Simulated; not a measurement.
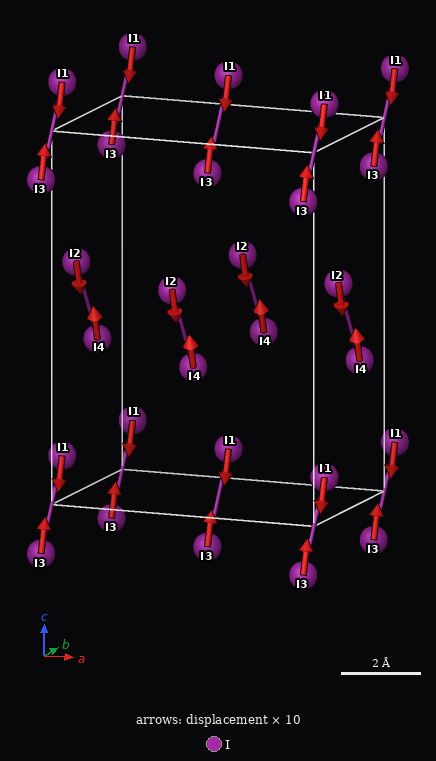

A symmetric starting cell of I. The red arrows show how the atoms are displaced (without the part that the change of the cell carries along), magnified 10 times. Besides, the cell is strained by +3.2 % along a, −1.5 % along c, −4.1 % along b (volume −2.5 %). The picture is a ball-and-stick view of the conventional cell (2 times the calculation's cell), seen slightly off an axis. Lengths and directions refer to the drawn axes.

Method: DFT LDA, scalar-relativistic, plane waves, PAW. Settings: plane-wave cutoff 420 eV; k-point mesh 8 × 8 × 4; occupations gaussian; smearing width 0.02 eV; no spin polarisation.

Describe the displacements and the computed response.

Atoms are displaced by 0.10 Å relative to the cell: I1 0.10 Å along [0 −1 −2]. No relaxation follows. The starting cell wasn't computed here and needn't be at equilibrium, so the pressure needn't be due to the change alone. Among the bonded contacts that change: I–I 2.703 → 2.453 Å. The space group stays Cmce (No. 64). The pressure is 5.2 GPa (not all of it need come from the change, since the unchanged cell can be under pressure at this level too). The principal stresses (compression positive) are 12.4 GPa along c, 4.4 GPa along b, −1.1 GPa along a. The largest forces, 4.2 eV/Å, act on I1, I2, I3 and I4; on I1 it points along [0 1 1]. The forces point straight back along the displacements (cosine −0.97).

Timing: the LDA single point behind this (4 atoms in its input) took 26 s of wall time on one thread (processor not recorded). The program was a development build.
